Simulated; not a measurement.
Geometry relaxation of SiO₂ (part 1 of 2)

System: SiO₂ (12 atoms in the cell).
Method: DFT LDA, scalar-relativistic, plane waves, PAW.

The structure derives from a Materials Project entry. The run did not end well. It belongs to a series of runs on one base structure; here: all atoms moved at random, sigma 0.15 A a component, cell strained at random, sigma 0.1; relaxed back.

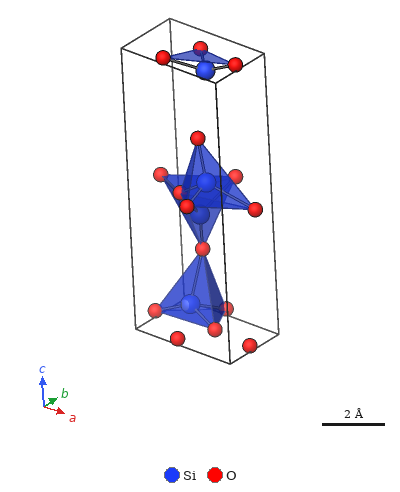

Figure 1. The structure as given in the input (polyhedral view of the cell of the calculation, seen slightly off an axis; polyhedra are completed across the faces of the cell). An atom can appear more than once, as a periodic image.

**Outcome**

```tsv
quantity	value
outcome	stopped at the time limit
space group (tolerance 0.01 Å)	P1 (1)
final cell	a = 5.036 Å, b = 4.820 Å, c = 8.162 Å, α = 90.94°, β = 89.91°, γ = 121.28°
hardware	2 threads of Intel Xeon @ 2.50GHz (Skylake/Cascade Lake), 189 GiB of memory available, shared host
wall time	22 min (CPU time 43 min)
peak memory	0.74 GiB
```

The run was cut off by its time limit, so the output is incomplete.

**Input file**
```yaml
crystal:
  lattice:
    - [4.9443358859, 0.1133457061, 0.0555541637]
    - [-2.3740076821, 3.7778760552, -0.346575393]
    - [0.0945964093, -0.6268208267, 9.7599488772]
  atoms:
    - { symbol: Si, position: [0.6922359016, 0.3781756258, 0.9674238638] }
    - { symbol: Si, position: [0.6702042745, 0.3195832121, 0.571765424] }
    - { symbol: Si, position: [0.2723753267, 0.6130650185, 0.0582778586] }
    - { symbol: Si, position: [0.3813783349, 0.6950396366, 0.3818158732] }
    - { symbol: O, position: [-0.0237312168, 0.4558978563, 0.0140670239] }
    - { symbol: O, position: [0.3691027474, 0.347421122, 0.4947880842] }
    - { symbol: O, position: [0.6085787006, 0.023503657, 0.5098530023] }
    - { symbol: O, position: [0.5377480444, 0.5869720653, 0.0030633532] }
    - { symbol: O, position: [0.0247186829, 0.6138799387, 0.4880447512] }
    - { symbol: O, position: [0.6197034768, 0.2897393024, 0.7254587176] }
    - { symbol: O, position: [0.4033063083, 0.6728500511, 0.264562246] }
    - { symbol: O, position: [0.4443794185, 0.0038725142, 0.0208798019] }
basis:
  ecutwfc: 420
kpoints:
  mp_grid: { grid: [6, 6, 4] }
hamiltonian:
  xc: lda
scf:
  occupations: { method: gaussian, width: 0.05 }
output:
  forces: true
  stress: true
  eigenvalues: true
relax:
  adjacent_minimum: "off"
  f_tol: 0.01
  max_steps: 80
  cell: { stress_tol: 0.1 }
```

Launch command:
```bash
dft run input.yaml --threads 2 --pin off --max-ram 5120MiB --backend cpu --events-out ev --progress --plain --runs-dir out
```

**The program's output**
```
Engine: dft, x86_64-unknown-linux-gnu
Pseudopotentials: kind: paw
Pseudopotential: Si, paw, valence charge 4, recommended cutoff 420 eV (normal), Si.paw
Pseudopotential: O, paw, valence charge 6, recommended cutoff 420 eV (normal), O.paw
Functional definition: SPW92
  exchange = slater_x
  correlation = pw_c
Crystal: 12 atoms, lattice volume = 183.918 Å³
Basis set: ecut = 420 eV, 3607 PW (Γ)
Bands: 44, of which v1, the nominal top of the filled ones, is band 32 counted from 1 (31 counted from 0)
Symmetry: 1 space group operations
Space group: P1 (ITA 1), of the structure as read, at distance tolerance 5.7e-5 Å
k-points: 76 of 144 (time reversal used)
Non-local potential: Si, projectors of the file, l = 0: 2, l = 1: 2, l = 2: 2
Non-local potential: O, projectors of the file, l = 0: 2, l = 1: 2, l = 2: 1
PAW form: soft (Blöchl's): semilocal exchange-correlation on the pseudo side does not see the compensation charge
PAW frozen core: Si, regenerated for the run's functional, and the local potential with it (the file was generated under x = pbe(κ = 0.804, μ = 0.2195149727645171), c = pbe(β = 0.06672455060314922))
PAW frozen core: O, regenerated for the run's functional, and the local potential with it (the file was generated under x = pbe(κ = 0.804, μ = 0.2195149727645171), c = pbe(β = 0.06672455060314922))
PAW one-centre angular grid: Si, 110 points (default); XC on 64 Gauss nodes
PAW one-centre angular grid: O, 110 points (default); XC on 64 Gauss nodes
Initial density: superposition of atomic densities (neutral atoms: chi_scale 0, normalization atom), corrected by the library's trained network
Initial wavefunctions: pseudopotential atomic-orbital guess
Functional: x = slater, c = lda
SCF iter   1: F=—  HF=-6859.579667 eV  |F-HF|=—  |Δ(HF+E_count)|=         —  Δρ=1.58e-2  dr2=1.04e0  ethr=1.77e-3  ⟨swp⟩=7.1  Hψ=18438  notcnv=0  defer=239
preconditioner: auto → LDOS  [metal: Δε(μ)=0.051 eV  Ē_g=14.280 eV  σ=0.050 eV  W_gap=0.46  n_scr=36 (ndim 8)  ℏωp=21.6 eV  f_vac=0.245  D(μ)=1.78/eV (n_scr^D=4)  β→1.0]
SCF iter   2: F=—  HF=-6859.634740 eV  |F-HF|=—  |Δ(HF+E_count)|=   5.51e-2  Δρ=2.61e-2  dr2=3.13e0  ethr=1.62e-3  ⟨swp⟩=3.0  Hψ=6429  notcnv=0  defer=485  recentre
SCF iter   3: F=—  HF=-6859.464656 eV  |F-HF|=—  |Δ(HF+E_count)|=   1.70e-1  Δρ=4.77e-3  dr2=9.06e-2  ethr=1.62e-3  ⟨swp⟩=2.5  Hψ=5777  notcnv=0  defer=443
SCF iter   4: F=—  HF=-6859.455003 eV  |F-HF|=—  |Δ(HF+E_count)|=   9.65e-3  Δρ=2.01e-3  dr2=8.99e-3  ethr=1.42e-4  ⟨swp⟩=2.1  Hψ=4205  notcnv=0  defer=462
SCF iter   5: F=—  HF=-6859.454289 eV  |F-HF|=—  |Δ(HF+E_count)|=   7.14e-4  Δρ=1.33e-3  dr2=4.06e-3  ethr=1.41e-5  ⟨swp⟩=1.8  Hψ=4693  notcnv=0  defer=462
SCF iter   6: F=—  HF=-6859.454028 eV  |F-HF|=—  |Δ(HF+E_count)|=   2.61e-4  Δρ=8.38e-4  dr2=1.34e-3  ethr=6.35e-6  ⟨swp⟩=1.0  Hψ=2871  notcnv=0  defer=462
SCF iter   7: F=—  HF=-6859.453919 eV  |F-HF|=—  |Δ(HF+E_count)|=   1.10e-4  Δρ=6.07e-4  dr2=7.89e-4  ethr=2.09e-6  ⟨swp⟩=1.1  Hψ=2889  notcnv=0  defer=462
SCF iter   8: F=—  HF=-6859.453846 eV  |F-HF|=—  |Δ(HF+E_count)|=   7.24e-5  Δρ=4.38e-4  dr2=3.98e-4  ethr=1.23e-6  ⟨swp⟩=2.2  Hψ=4229  notcnv=0  defer=462
SCF iter   9: F=—  HF=-6859.453816 eV  |F-HF|=—  |Δ(HF+E_count)|=   3.02e-5  Δρ=3.09e-4  dr2=1.93e-4  ethr=6.22e-7  ⟨swp⟩=2.0  Hψ=3354  notcnv=0  defer=461
SCF iter  10: F=—  HF=-6859.453800 eV  |F-HF|=—  |Δ(HF+E_count)|=   1.55e-5  Δρ=2.04e-4  dr2=8.36e-5  ethr=3.02e-7  ⟨swp⟩=1.4  Hψ=2905  notcnv=0  defer=461
SCF iter  11: F=—  HF=-6859.453797 eV  |F-HF|=—  |Δ(HF+E_count)|=   3.82e-6  Δρ=8.79e-5  dr2=1.59e-5  ethr=1.31e-7  ⟨swp⟩=1.8  Hψ=3030  notcnv=0  defer=461
SCF iter  12: F=—  HF=-6859.453794 eV  |F-HF|=—  |Δ(HF+E_count)|=   2.63e-6  Δρ=3.29e-5  dr2=1.69e-6  ethr=2.49e-8  ⟨swp⟩=2.3  Hψ=4257  notcnv=0  defer=461
SCF iter  13: F=—  HF=-6859.453794 eV  |F-HF|=—  |Δ(HF+E_count)|=   3.17e-7  Δρ=1.38e-5  dr2=2.55e-7  ethr=2.64e-9  ⟨swp⟩=2.1  Hψ=4344  notcnv=0  defer=461
SCF iter  14: F=-6859.453794 eV  HF=-6859.453794 eV  |F-HF|=3.06e-8  |Δ(HF+E_count)|=   3.87e-8  Δρ=5.65e-6  dr2=4.41e-8  ethr=1.56e-10  ⟨swp⟩=14.5  Hψ=18365  notcnv=0
SCF 1 converged in 14 iterations: F = -6859.453794 eV  dr2 = 4.41e-8
  greatest PAW one-centre occupation: 0.917 electrons in one spin orbital (limit 2), on the O atom at site 4 (counted from 0), in its partial waves of l = 0
relax step   1: F+E_penalty+E_count = -6859.45379356 eV  Δ(F+E_penalty+E_count) = +0.000e0 eV  max|allowed force component| = 7.219e1 eV/Å  Δτ_max = 0.0000 Å  P = +48.421 GPa  Ω = 183.918 Å³  (14 SCF iters, dr2 threshold 1.00e-7 eV, accepted)
Crystal: 12 atoms, lattice volume = 187.834 Å³
Basis set: ecut = 420 eV, 3663 PW (Γ)
Initial density: handed on by an earlier stage of this run
Initial wavefunctions: those handed on with the density
SCF iter   1: F=—  HF=-6880.119171 eV  |F-HF|=—  |Δ(HF+E_count)|=         —  Δρ=4.99e-2  dr2=3.00e0  ethr=3.10e-3  ⟨swp⟩=6.4  Hψ=14739  notcnv=0  defer=135
preconditioner: auto → Resta (q_TF=auto, 2.280 Å⁻¹)  ε∞=3.1  [insulator: Δε(μ)=1.383 eV  Ē_g=15.025 eV  σ=0.050 eV  W_gap=1.00  n_scr=36 (ndim 8)  ℏωp=21.7 eV  f_vac=0.260  D(μ)=0.00/eV (n_scr^D=0)  ε∞_Penn≈3.1]
SCF iter   2: F=—  HF=-6879.250524 eV  |F-HF|=—  |Δ(HF+E_count)|=   8.69e-1  Δρ=1.97e-2  dr2=3.68e-1  ethr=3.10e-3  ⟨swp⟩=2.9  Hψ=7052  notcnv=0  defer=483
SCF iter   3: F=—  HF=-6879.146732 eV  |F-HF|=—  |Δ(HF+E_count)|=   1.04e-1  Δρ=8.14e-3  dr2=7.93e-2  ethr=5.76e-4  ⟨swp⟩=2.0  Hψ=5532  notcnv=0  defer=485
SCF iter   4: F=—  HF=-6879.123756 eV  |F-HF|=—  |Δ(HF+E_count)|=   2.30e-2  Δρ=2.05e-3  dr2=8.43e-3  ethr=1.24e-4  ⟨swp⟩=2.2  Hψ=5588  notcnv=0  defer=485
SCF iter   5: F=—  HF=-6879.122149 eV  |F-HF|=—  |Δ(HF+E_count)|=   1.61e-3  Δρ=7.88e-4  dr2=1.93e-3  ethr=1.32e-5  ⟨swp⟩=2.4  Hψ=6016  notcnv=0  defer=485
SCF iter   6: F=—  HF=-6879.121871 eV  |F-HF|=—  |Δ(HF+E_count)|=   2.78e-4  Δρ=3.69e-4  dr2=2.66e-4  ethr=3.01e-6  ⟨swp⟩=2.1  Hψ=4042  notcnv=0  defer=485
SCF iter   7: F=—  HF=-6879.121873 eV  |F-HF|=—  |Δ(HF+E_count)|=   2.07e-6  Δρ=1.78e-4  dr2=6.10e-5  ethr=4.16e-7  ⟨swp⟩=2.0  Hψ=4878  notcnv=0  defer=485
SCF iter   8: F=—  HF=-6879.121884 eV  |F-HF|=—  |Δ(HF+E_count)|=   1.07e-5  Δρ=7.58e-5  dr2=9.87e-6  ethr=9.53e-8  ⟨swp⟩=2.0  Hψ=4831  notcnv=0  defer=485
SCF iter   9: F=-6879.121886 eV  HF=-6879.121885 eV  |F-HF|=9.79e-7  |Δ(HF+E_count)|=   1.17e-6  Δρ=2.21e-5  dr2=1.10e-6  ethr=1.87e-9  ⟨swp⟩=13.7  Hψ=22245  notcnv=0
SCF 2 converged in 9 iterations: F = -6879.121886 eV  dr2 = 1.10e-6
  greatest PAW one-centre occupation: 0.885 electrons in one spin orbital (limit 2), on the O atom at site 4 (counted from 0), in its partial waves of l = 0
relax step   2: F+E_penalty+E_count = -6879.12188634 eV  Δ(F+E_penalty+E_count) = -1.967e1 eV  max|allowed force component| = 2.678e1 eV/Å  Δτ_max = 0.1946 Å  P = +12.301 GPa  Ω = 187.834 Å³  energy of the carried Pulay correction = -1.613e-2 eV  (9 SCF iters, dr2 threshold 1.20e-6 eV, accepted)
[... from here on the SCF iterations and repeated set-up lines of each step are left out, up to the last step ...]
SCF 3 converged in 9 iterations: F = -6887.076835 eV  dr2 = 1.96e-7
relax step   3: F+E_penalty+E_count = -6887.07683495 eV  Δ(F+E_penalty+E_count) = -7.955e0 eV  max|allowed force component| = 1.403e1 eV/Å  Δτ_max = 0.1712 Å  P = +3.124 GPa  Ω = 184.810 Å³  energy of the carried Pulay correction = -3.705e-3 eV  (9 SCF iters, dr2 threshold 1.20e-6 eV, accepted)
SCF 4 converged in 9 iterations: F = -6889.749971 eV  dr2 = 3.40e-8
relax step   4: F+E_penalty+E_count = -6889.74997115 eV  Δ(F+E_penalty+E_count) = -2.673e0 eV  max|allowed force component| = 5.952e0 eV/Å  Δτ_max = 0.1630 Å  P = +1.299 GPa  Ω = 183.925 Å³  energy of the carried Pulay correction = -2.776e-5 eV  (9 SCF iters, dr2 threshold 1.20e-6 eV, accepted)
SCF 5 converged in 8 iterations: F = -6890.426448 eV  dr2 = 3.73e-7
relax step   5: F+E_penalty+E_count = -6890.42644790 eV  Δ(F+E_penalty+E_count) = -6.765e-1 eV  max|allowed force component| = 1.457e-1 eV/Å  Δτ_max = 0.1704 Å  P = -1.440 GPa  Ω = 182.724 Å³  energy of the carried Pulay correction = +4.988e-3 eV  (8 SCF iters, dr2 threshold 1.20e-6 eV, accepted)
SCF 6 converged in 7 iterations: F = -6890.498950 eV  dr2 = 1.85e-7
relax step   6: F+E_penalty+E_count = -6890.49895025 eV  Δ(F+E_penalty+E_count) = -7.250e-2 eV  max|allowed force component| = 4.109e-1 eV/Å  Δτ_max = 0.1205 Å  P = +1.309 GPa  Ω = 174.850 Å³  energy of the carried Pulay correction = +3.872e-2 eV  (7 SCF iters, dr2 threshold 1.20e-6 eV, accepted)
SCF 7 converged in 7 iterations: F = -6890.518604 eV  dr2 = 2.64e-7
relax step   7: F+E_penalty+E_count = -6890.51860444 eV  Δ(F+E_penalty+E_count) = -1.965e-2 eV  max|allowed force component| = 9.434e-2 eV/Å  Δτ_max = 0.1701 Å  P = +0.383 GPa  Ω = 174.788 Å³  energy of the carried Pulay correction = +3.899e-2 eV  (7 SCF iters, dr2 threshold 1.20e-6 eV, accepted)
SCF 8 converged in 7 iterations: F = -6890.531009 eV  dr2 = 1.08e-7
relax step   8: F+E_penalty+E_count = -6890.53100874 eV  Δ(F+E_penalty+E_count) = -1.240e-2 eV  max|allowed force component| = 4.860e-2 eV/Å  Δτ_max = 0.1466 Å  P = +0.217 GPa  Ω = 173.923 Å³  energy of the carried Pulay correction = +4.279e-2 eV  (7 SCF iters, dr2 threshold 5.84e-7 eV, accepted)
SCF 9 converged in 7 iterations: F = -6890.517806 eV  dr2 = 2.44e-7
relax step   9: F+E_penalty+E_count = -6890.51780613 eV  Δ(F+E_penalty+E_count) = +1.320e-2 eV  max|allowed force component| = 2.074e-1 eV/Å  Δτ_max = 0.1505 Å  P = -1.715 GPa  Ω = 173.134 Å³  energy of the carried Pulay correction = +4.627e-2 eV  (7 SCF iters, dr2 threshold 2.59e-7 eV, rejected (line search))
SCF 10 converged in 10 iterations: F = -6890.536635 eV  dr2 = 2.44e-10
relax step  10: F+E_penalty+E_count = -6890.53663488 eV  Δ(F+E_penalty+E_count) = -5.626e-3 eV  max|allowed force component| = 4.545e-2 eV/Å  Δτ_max = 0.0752 Å  P = -0.160 GPa  Ω = 173.640 Å³  energy of the carried Pulay correction = +4.403e-2 eV  (10 SCF iters, accepted)
SCF 11 converged in 7 iterations: F = -6890.541720 eV  dr2 = 5.66e-8
relax step  11: F+E_penalty+E_count = -6890.54171953 eV  Δ(F+E_penalty+E_count) = -5.085e-3 eV  max|allowed force component| = 1.173e-1 eV/Å  Δτ_max = 0.0969 Å  P = -0.584 GPa  Ω = 173.163 Å³  energy of the carried Pulay correction = +4.614e-2 eV  (7 SCF iters, dr2 threshold 1.29e-7 eV, accepted)
SCF 12 converged in 6 iterations: F = -6890.546185 eV  dr2 = 6.53e-7
relax step  12: F+E_penalty+E_count = -6890.54618533 eV  Δ(F+E_penalty+E_count) = -4.466e-3 eV  max|allowed force component| = 1.111e-1 eV/Å  Δτ_max = 0.0669 Å  P = -0.685 GPa  Ω = 172.760 Å³  energy of the carried Pulay correction = +4.792e-2 eV  (6 SCF iters, dr2 threshold 1.20e-6 eV, accepted)
SCF 13 converged in 7 iterations: F = -6890.557147 eV  dr2 = 1.01e-7
relax step  13: F+E_penalty+E_count = -6890.55714698 eV  Δ(F+E_penalty+E_count) = -1.096e-2 eV  max|allowed force component| = 1.229e-1 eV/Å  Δτ_max = 0.1312 Å  P = -0.490 GPa  Ω = 171.770 Å³  energy of the carried Pulay correction = +5.232e-2 eV  (7 SCF iters, dr2 threshold 1.20e-6 eV, accepted)
SCF 14 converged in 6 iterations: F = -6890.560078 eV  dr2 = 3.37e-7
relax step  14: F+E_penalty+E_count = -6890.56007766 eV  Δ(F+E_penalty+E_count) = -2.931e-3 eV  max|allowed force component| = 3.206e-1 eV/Å  Δτ_max = 0.0372 Å  P = +0.310 GPa  Ω = 171.134 Å³  energy of the carried Pulay correction = +5.516e-2 eV  (6 SCF iters, dr2 threshold 9.44e-7 eV, accepted)
SCF 15 converged in 6 iterations: F = -6890.564251 eV  dr2 = 7.12e-7
relax step  15: F+E_penalty+E_count = -6890.56425126 eV  Δ(F+E_penalty+E_count) = -4.174e-3 eV  max|allowed force component| = 8.269e-3 eV/Å  Δτ_max = 0.0624 Å  P = +0.007 GPa  Ω = 171.186 Å³  energy of the carried Pulay correction = +5.492e-2 eV  (6 SCF iters, dr2 threshold 1.20e-6 eV, accepted)
SCF 16 converged in 10 iterations: F = -6890.566387 eV  dr2 = 2.92e-11
relax step  16: F+E_penalty+E_count = -6890.56638680 eV  Δ(F+E_penalty+E_count) = -2.136e-3 eV  max|allowed force component| = 5.645e-2 eV/Å  Δτ_max = 0.0568 Å  P = -0.326 GPa  Ω = 170.849 Å³  energy of the carried Pulay correction = +5.643e-2 eV  (10 SCF iters, accepted)
SCF 17 converged in 6 iterations: F = -6890.568661 eV  dr2 = 2.24e-7
relax step  17: F+E_penalty+E_count = -6890.56866059 eV  Δ(F+E_penalty+E_count) = -2.274e-3 eV  max|allowed force component| = 1.518e-1 eV/Å  Δτ_max = 0.0338 Å  P = -0.082 GPa  Ω = 170.522 Å³  energy of the carried Pulay correction = +5.790e-2 eV  (6 SCF iters, dr2 threshold 6.78e-7 eV, accepted)
SCF 18 converged in 7 iterations: F = -6890.573556 eV  dr2 = 4.24e-8
relax step  18: F+E_penalty+E_count = -6890.57355613 eV  Δ(F+E_penalty+E_count) = -4.896e-3 eV  max|allowed force component| = 2.583e-2 eV/Å  Δτ_max = 0.1023 Å  P = -0.028 GPa  Ω = 170.067 Å³  energy of the carried Pulay correction = +5.994e-2 eV  (7 SCF iters, dr2 threshold 1.20e-6 eV, accepted)
SCF 19 converged in 8 iterations: F = -6890.569639 eV  dr2 = 1.00e-8
relax step  19: F+E_penalty+E_count = -6890.56963884 eV  Δ(F+E_penalty+E_count) = +3.917e-3 eV  max|allowed force component| = 4.003e-1 eV/Å  Δτ_max = 0.1801 Å  P = -0.943 GPa  Ω = 168.835 Å³  energy of the carried Pulay correction = +6.550e-2 eV  (8 SCF iters, dr2 threshold 4.17e-8 eV, rejected (line search))
SCF 20 converged in 10 iterations: F = -6890.577183 eV  dr2 = 2.55e-10
relax step  20: F+E_penalty+E_count = -6890.57718340 eV  Δ(F+E_penalty+E_count) = -3.627e-3 eV  max|allowed force component| = 1.081e-2 eV/Å  Δτ_max = 0.0448 Å  P = +0.052 GPa  Ω = 169.439 Å³  energy of the carried Pulay correction = +6.277e-2 eV  (10 SCF iters, accepted)
SCF 21 converged in 7 iterations: F = -6890.578411 eV  dr2 = 4.78e-9
relax step  21: F+E_penalty+E_count = -6890.57841078 eV  Δ(F+E_penalty+E_count) = -1.227e-3 eV  max|allowed force component| = 2.003e-2 eV/Å  Δτ_max = 0.0335 Å  P = -0.084 GPa  Ω = 169.195 Å³  energy of the carried Pulay correction = +6.387e-2 eV  (7 SCF iters, dr2 threshold 2.93e-8 eV, accepted)
SCF 22 converged in 5 iterations: F = -6890.578480 eV  dr2 = 2.40e-8
relax step  22: F+E_penalty+E_count = -6890.57847979 eV  Δ(F+E_penalty+E_count) = -6.901e-5 eV  max|allowed force component| = 1.597e-2 eV/Å  Δτ_max = 0.0039 Å  P = +0.008 GPa  Ω = 169.194 Å³  energy of the carried Pulay correction = +6.388e-2 eV  (5 SCF iters, dr2 threshold 3.18e-8 eV, accepted)
Crystal: 12 atoms, lattice volume = 169.292 Å³
Basis set: ecut = 420 eV, 3291 PW (Γ)
iter 1 solved again at ethr=1.42e-7 eV; its pass at ethr=3.10e-3 eV (dr2=9.10e-5 eV) is discarded
SCF iter   1: F=—  HF=-6890.578095 eV  |F-HF|=—  |Δ(HF+E_count)|=         —  Δρ=2.91e-4  dr2=1.01e-4  ethr=1.42e-7  ⟨swp⟩=2.9  Hψ=14173  notcnv=0
preconditioner: auto → Resta (q_TF=auto, 2.320 Å⁻¹)  ε∞=2.9  [insulator: Δε(μ)=5.585 eV  Ē_g=16.562 eV  σ=0.050 eV  W_gap=1.00  n_scr=36 (ndim 8)  ℏωp=22.8 eV  f_vac=0.207  D(μ)=0.00/eV (n_scr^D=0)  ε∞_Penn≈2.9]
SCF iter   2: F=—  HF=-6890.578064 eV  |F-HF|=—  |Δ(HF+E_count)|=   3.06e-5  Δρ=1.50e-4  dr2=2.48e-5  ethr=1.42e-7  ⟨swp⟩=2.0  Hψ=5183  notcnv=0
SCF iter   3: F=—  HF=-6890.578054 eV  |F-HF|=—  |Δ(HF+E_count)|=   1.01e-5  Δρ=3.24e-5  dr2=1.25e-6  ethr=3.87e-8  ⟨swp⟩=2.2  Hψ=4916  notcnv=0
SCF iter   4: F=—  HF=-6890.578060 eV  |F-HF|=—  |Δ(HF+E_count)|=   6.00e-6  Δρ=9.55e-6  dr2=1.15e-7  ethr=1.96e-9  ⟨swp⟩=2.0  Hψ=5556  notcnv=0
SCF iter   5: F=-6890.578060 eV  HF=-6890.578060 eV  |F-HF|=9.02e-10  |Δ(HF+E_count)|=   2.44e-9  Δρ=2.62e-6  dr2=1.19e-8  ethr=2.49e-11  ⟨swp⟩=8.0  Hψ=15611  notcnv=0
SCF 23 converged in 5 iterations: F = -6890.578060 eV  dr2 = 1.19e-8
relax step  23: F+E_penalty+E_count = -6890.57806023 eV  Δ(F+E_penalty+E_count) = +4.196e-4 eV  max|allowed force component| = 5.372e-4 eV/Å  Δτ_max = 0.0033 Å  P = +0.000 GPa  Ω = 169.292 Å³  energy of the carried Pulay correction = +6.343e-2 eV  (5 SCF iters, dr2 threshold 1.59e-8 eV, accepted)
Initial wavefunctions: pseudopotential atomic-orbital guess (no wavefunctions were taken with the density)
iter 1 solved again at ethr=8.05e-7 eV; its pass at ethr=3.10e-3 eV (dr2=5.15e-4 eV) is discarded
SCF iter   1: F=—  HF=-6890.675300 eV  |F-HF|=—  |Δ(HF+E_count)|=         —  Δρ=1.38e-3  dr2=4.46e-4  ethr=8.05e-7  ⟨swp⟩=2.9  Hψ=25616  notcnv=0
```

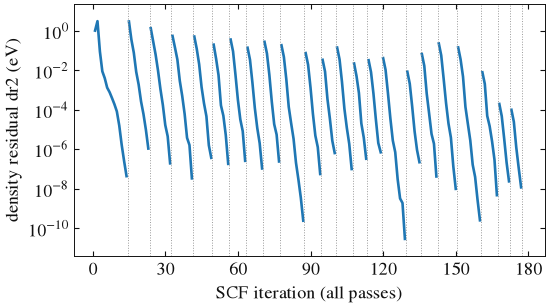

Figure 2. Convergence of the self-consistent field: density residual dr2 against the SCF iteration. Dotted lines part the SCF passes that the log prints in full.
